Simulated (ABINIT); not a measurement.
## Geometry relaxation, with input and output: MgS (part 1 of 2)

System: MgS (Fm-3m, 2 atoms in the cell).
Method: Kohn-Sham DFT of a periodic cell, LDA, PseudoDojo NC SR LDA v0.4.1 standard, no spin polarisation (ABINIT 10.8.3).

The structure derives from an entry of the Crystallography Open Database.

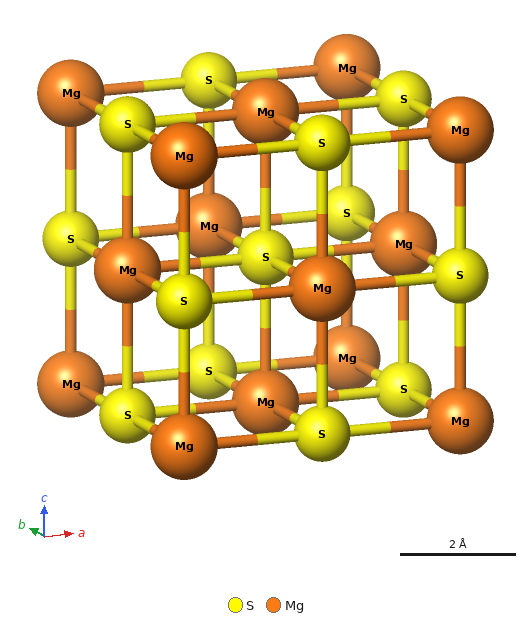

Fig. 1: The starting structure (ball-and-stick view of the cell 4 times as large as that of the calculation, set on its symmetry axes, seen slightly off an axis). Near neighbours in the crystal (not all of them lie inside the picture): S has 6 Mg at 2.60 Å; Mg has 6 S at 2.60 Å.

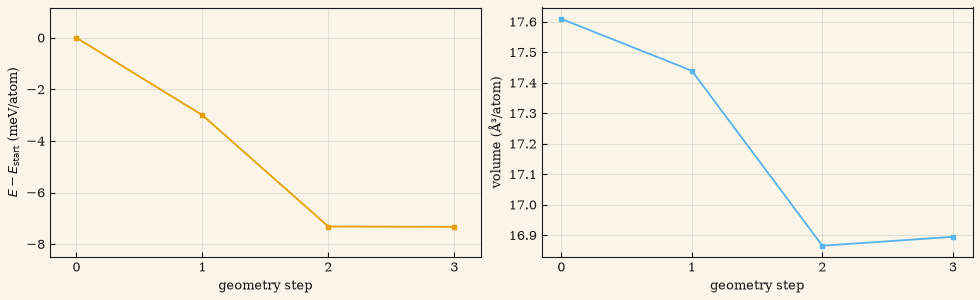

Fig. 2: Progress of the relaxation, step by step (steps are counted from 0).

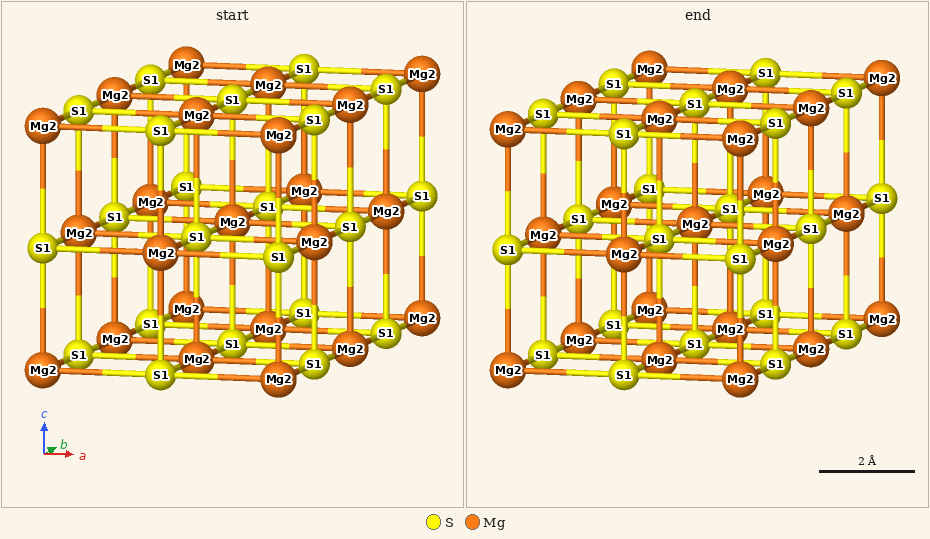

Fig. 3: Before (left) and after (right) the relaxation, at one scale (ball-and-stick view of the cell 4 times as large as that of the calculation, set on its symmetry axes, repeated 1 × 2 × 1, seen slightly off an axis). Over 3 geometry steps the energy falls by 7.3 meV per atom. All forces vanish by symmetry, so only the cell relaxes. No atom moves by more than 0.005 Å relative to the cell. Cell: a = b = c 5.203 → 5.132 Å (−1.4 %). Volume −4.1 %. Among the contacts that change: S1–Mg2 2.602 → 2.566 Å. The space group stays Fm-3m (No. 225). (Atoms are counted from 1 in the order of the input.)

These pictures come from the run below.

**Input**
```
# Pseudopotentials
pp_dirpath "./"
pseudos "S.upf, Mg.upf"

# Structure
acell 3*1.0
rprim
     0.0000000000     4.9164059721     4.9164059721
     4.9164059721     0.0000000000     4.9164059721
     4.9164059721     4.9164059721     0.0000000000
ntypat 2
znucl 16 12
natom 2
typat 1 2
chkprim 0
chksymtnons 0
tolsym 1.0e-6
xred
            1/2            1/2            1/2
            0.0            0.0            0.0

# Plane-wave basis
ecut 42.0
ecutsm 0.5

# k points
kptopt 1
ngkpt 7 7 7
nshiftk 1
shiftk 0.0 0.0 0.0

# Exchange and correlation
ixc 7

# Bands and occupations
nband 12
occopt 3
tsmear 0.00183747

# SCF cycle
nstep 80
tolvrs 1.0e-12

# Output
iomode 3
prteig 0
prtebands 0
prtwf 0
prtden 0

# Relaxation
ionmov 2
optcell 2
ntime 50
tolmxf 2.0e-5
dilatmx 1.08
```

Launched with:
```bash
mpirun --bind-to none -np 4 abinit run.abi > log 2>&1
```

**Output**
```
.Version 10.8.3 of ABINIT
 Symmetries : space group Fm -3 m (#225); Bravais cF (face-center cubic)
================================================================================
 Values of the parameters that define the memory need of the present run
     intxc =       0    ionmov =       2      iscf =       7    lmnmax =       6
     lnmax =       6     mgfft =      45  mpssoang =       3    mqgrid =    3001
     natom =       2  nloc_mem =       1    nspden =       1   nspinor =       1
    nsppol =       1      nsym =      48    n1xccc =    2501    ntypat =       2
    occopt =       3   xclevel =       1
       mpw =        3923          nfft =       91125          nkpt =          20
================================================================================
================================================================================

--------------------------------------------------------------------------------
------------- Echo of variables that govern the present computation ------------
--------------------------------------------------------------------------------
 -outvars: echo values of preprocessed input variables --------
            acell      1.0000000000E+00  1.0000000000E+00  1.0000000000E+00 Bohr
              amu      3.20660000E+01  2.43050000E+01
          chkprim           0
      chksymtnons           0
          dilatmx      1.08000000E+00
             ecut      4.20000000E+01 Hartree
           ecutsm      5.00000000E-01 Hartree
           ionmov           2
              ixc           7
         kptrlatt        7    0    0      0    7    0      0    0    7
          kptrlen      4.86699360E+01
            natom           2
            nband          12
            ngfft          45      45      45
             nkpt          20
            nstep          80
             nsym          48
            ntime          50
           ntypat           2
           occopt           3
          optcell           2
           prtden           0
        prtebands           0
           prteig           0
            prtwf           0
            rprim      0.0000000000E+00  4.9164059721E+00  4.9164059721E+00
                       4.9164059721E+00  0.0000000000E+00  4.9164059721E+00
                       4.9164059721E+00  4.9164059721E+00  0.0000000000E+00
          spgroup         225
           tolmxf      2.00000000E-05
           tolsym      1.00000000E-06
           tolvrs      1.00000000E-12
           tsmear      1.83747000E-03 Hartree
            typat      1  2
           xangst      2.6016499982E+00  2.6016499982E+00  2.6016499982E+00
                       0.0000000000E+00  0.0000000000E+00  0.0000000000E+00
            xcart      4.9164059721E+00  4.9164059721E+00  4.9164059721E+00
                       0.0000000000E+00  0.0000000000E+00  0.0000000000E+00
             xred      5.0000000000E-01  5.0000000000E-01  5.0000000000E-01
                       0.0000000000E+00  0.0000000000E+00  0.0000000000E+00
            znucl       16.00000   12.00000

================================================================================

 chkinp: Checking input parameters for consistency.

================================================================================
== DATASET  1 ==================================================================

--- !DatasetInfo
iteration_state: {dtset: 1, }
dimensions: {natom: 2, nkpt: 20, mband: 12, nsppol: 1, nspinor: 1, nspden: 1, mpw: 3923, }
cutoff_energies: {ecut:  42.0, pawecutdg:  -1.0, }
electrons: {nelect:   1.60000000E+01, charge:   0.00000000E+00, occopt:   3.00000000E+00, tsmear:   1.83747000E-03, }
meta: {optdriver: 0, ionmov: 2, optcell: 2, iscf: 7, paral_kgb: 0, }
...

 Exchange-correlation functional for the present dataset will be:
  LDA: Perdew-Wang 92 LSD fit to Ceperley-Alder data - ixc=7
  J.P.Perdew and Y.Wang, PRB 45, 13244 (1992)

 Real(R)+Recip(G) space primitive vectors, cartesian coordinates (Bohr,Bohr^-1):
 R(1)=  0.0000000  4.9164060  4.9164060  G(1)= -0.1017003  0.1017003  0.1017003
 R(2)=  4.9164060  0.0000000  4.9164060  G(2)=  0.1017003 -0.1017003  0.1017003
 R(3)=  4.9164060  4.9164060  0.0000000  G(3)=  0.1017003  0.1017003 -0.1017003
 Unit cell volume ucvol=  2.3766937E+02 bohr^3
 Angles (23,13,12)=  6.00000000E+01  6.00000000E+01  6.00000000E+01 degrees

 getcut: wavevector=  0.0000  0.0000  0.0000  ngfft=  45  45  45
         ecut(hartree)=     48.989   => boxcut(ratio)=   2.00852

--- Pseudopotential description ------------------------------------------------
- pspini: atom type   1  psp file is ./S.upf
  16.00000   6.00000  180309                  znucl, zion, pspdat
12 -1012 2 -1 1132                            pspcod,pspxc,lmax,lloc,mmax
     nproj     2     2     2

- pspini: atom type   2  psp file is ./Mg.upf
  12.00000  10.00000  180309                  znucl, zion, pspdat
12 -1012 1 -1 1510                            pspcod,pspxc,lmax,lloc,mmax
     nproj     2     2     0

   2.86110328E+02                                ecore*ucvol(ha*bohr**3)
--------------------------------------------------------------------------------

================================================================================

=== [ionmov= 2] Broyden-Fletcher-Goldfarb-Shanno method (forces)
================================================================================

--- Iteration: ( 1/50) Internal Cycle: (1/1)
--------------------------------------------------------------------------------

---SELF-CONSISTENT-FIELD CONVERGENCE--------------------------------------------

--- !BeginCycle
iteration_state: {dtset: 1, itime: 1, icycle: 1, }
solver: {iscf: 7, nstep: 80, nline: 4, wfoptalg: 0, }
tolerances: {tolvrs: 1.00E-12, }
...

     iter   Etot(hartree)      deltaE(h)  residm     vres2
 ETOT  1  -70.409262284458    -7.041E+01 7.474E-02 1.917E+02
 ETOT  2  -70.447595430679    -3.833E-02 8.257E-03 1.304E+01
 ETOT  3  -70.448920097748    -1.325E-03 7.569E-04 3.155E-01
 ETOT  4  -70.448935033857    -1.494E-05 1.033E-03 1.911E-03
 ETOT  5  -70.448935133709    -9.985E-08 5.732E-05 3.185E-04
 ETOT  6  -70.448935185842    -5.213E-08 1.013E-04 2.797E-06
 ETOT  7  -70.448935185957    -1.146E-10 7.373E-06 1.514E-07
 ETOT  8  -70.448935185980    -2.365E-11 1.118E-05 3.358E-10
 ETOT  9  -70.448935185977     3.567E-12 8.932E-06 1.563E-13

 At SCF step    9       vres2   =  1.56E-13 < tolvrs=  1.00E-12 =>converged.

 Cartesian components of stress tensor (hartree/bohr^3)
  sigma(1 1)=  1.07690673E-04  sigma(3 2)=  0.00000000E+00
  sigma(2 2)=  1.07690673E-04  sigma(3 1)=  0.00000000E+00
  sigma(3 3)=  1.07690673E-04  sigma(2 1)=  0.00000000E+00

--- !ResultsGS
iteration_state: {dtset: 1, itime: 1, icycle: 1, }
comment   : Summary of ground state results
lattice_vectors:
- [  0.0000000,   4.9164060,   4.9164060, ]
- [  4.9164060,   0.0000000,   4.9164060, ]
- [  4.9164060,   4.9164060,   0.0000000, ]
lattice_lengths: [   6.95285,    6.95285,    6.95285, ]
lattice_angles: [ 60.000,  60.000,  60.000, ] # degrees, (23, 13, 12)
lattice_volume:   2.3766937E+02
convergence: {deltae:  3.567E-12, res2:  1.563E-13, residm:  8.932E-06, diffor: null, }
etotal    :  -7.04489352E+01
entropy   :   0.00000000E+00
fermie    :   2.04824976E-01
cartesian_stress_tensor: # hartree/bohr^3
- [  1.07690673E-04,   0.00000000E+00,   0.00000000E+00, ]
- [  0.00000000E+00,   1.07690673E-04,   0.00000000E+00, ]
- [  0.00000000E+00,   0.00000000E+00,   1.07690673E-04, ]
pressure_GPa:  -3.1684E+00
xred      :
- [  5.0000E-01,   5.0000E-01,   5.0000E-01,  S]
- [  0.0000E+00,   0.0000E+00,   0.0000E+00, Mg]
cartesian_forces: # hartree/bohr
- [ -0.00000000E+00,  -0.00000000E+00,  -0.00000000E+00, ]
- [ -0.00000000E+00,  -0.00000000E+00,  -0.00000000E+00, ]
force_length_stats: {min:   0.00000000E+00, max:   0.00000000E+00, mean:   0.00000000E+00, }
...

 Integrated electronic density in atomic spheres:
 ------------------------------------------------
 Atom  Sphere_radius  Integrated_density
    1        2.00000          3.96431449
    2        2.00000          8.27964734

---OUTPUT-----------------------------------------------------------------------

 Cartesian coordinates (xcart) [bohr]
  4.91640597210000E+00  4.91640597210000E+00  4.91640597210000E+00
  0.00000000000000E+00  0.00000000000000E+00  0.00000000000000E+00
 Reduced coordinates (xred)
  5.00000000000000E-01  5.00000000000000E-01  5.00000000000000E-01
  0.00000000000000E+00  0.00000000000000E+00  0.00000000000000E+00
 Cartesian forces (fcart) [Ha/bohr]; max,rms= 0.00000E+00 0.00000E+00 (free atoms)
 -0.00000000000000E+00 -0.00000000000000E+00 -0.00000000000000E+00
 -0.00000000000000E+00 -0.00000000000000E+00 -0.00000000000000E+00
 Gradient of E wrt nuclear positions in reduced coordinates (gred)
  0.00000000000000E+00  0.00000000000000E+00  0.00000000000000E+00
  0.00000000000000E+00  0.00000000000000E+00  0.00000000000000E+00
 Scale of Primitive Cell (acell) [bohr]
  1.00000000000000E+00  1.00000000000000E+00  1.00000000000000E+00
 Real space primitive translations (rprimd) [bohr]
  0.00000000000000E+00  4.91640597210000E+00  4.91640597210000E+00
  4.91640597210000E+00  0.00000000000000E+00  4.91640597210000E+00
  4.91640597210000E+00  4.91640597210000E+00  0.00000000000000E+00
 Unitary Cell Volume (ucvol) [Bohr^3]=  2.37669366356319E+02
 Angles (23,13,12)= [degrees]
  6.00000000000000E+01  6.00000000000000E+01  6.00000000000000E+01
 Lengths [Bohr]
  6.95284800387590E+00  6.95284800387590E+00  6.95284800387590E+00
 Stress tensor in cartesian coordinates (strten) [Ha/bohr^3]
  1.07690672900606E-04  0.00000000000000E+00  0.00000000000000E+00
  0.00000000000000E+00  1.07690672900606E-04  0.00000000000000E+00
  0.00000000000000E+00  0.00000000000000E+00  1.07690672900605E-04
 Total energy (etotal) [Ha]= -7.04489351859768E+01

--- Iteration: ( 2/50) Internal Cycle: (1/1)
--------------------------------------------------------------------------------

---SELF-CONSISTENT-FIELD CONVERGENCE--------------------------------------------

--- !BeginCycle
iteration_state: {dtset: 1, itime: 2, icycle: 1, }
solver: {iscf: 7, nstep: 80, nline: 4, wfoptalg: 0, }
tolerances: {tolvrs: 1.00E-12, }
...

     iter   Etot(hartree)      deltaE(h)  residm     vres2
 ETOT  1  -70.448558442210    -7.045E+01 4.479E-05 1.054E+01
 ETOT  2  -70.449120728613    -5.623E-04 7.261E-05 2.727E-01
 ETOT  3  -70.449149351678    -2.862E-05 5.380E-05 8.473E-02
 ETOT  4  -70.449155579771    -6.228E-06 7.743E-05 9.163E-04
 ETOT  5  -70.449155665535    -8.576E-08 5.678E-05 1.065E-05
 ETOT  6  -70.449155667245    -1.709E-09 9.392E-05 2.998E-07
 ETOT  7  -70.449155667278    -3.314E-11 6.073E-05 7.886E-10
 ETOT  8  -70.449155667276     1.720E-12 1.035E-04 3.876E-12
 ETOT  9  -70.449155667277    -1.293E-12 6.037E-05 4.671E-15

 At SCF step    9       vres2   =  4.67E-15 < tolvrs=  1.00E-12 =>converged.

 Cartesian components of stress tensor (hartree/bohr^3)
  sigma(1 1)=  8.41550920E-05  sigma(3 2)=  0.00000000E+00
  sigma(2 2)=  8.41550920E-05  sigma(3 1)=  0.00000000E+00
  sigma(3 3)=  8.41550920E-05  sigma(2 1)=  0.00000000E+00
```

Timing: the LDA cell relaxation behind this (2 atoms in its input) took 16 s of wall time on 4 MPI ranks of AMD EPYC 9R45 (Zen 5). The host was shared, so the time is rough.
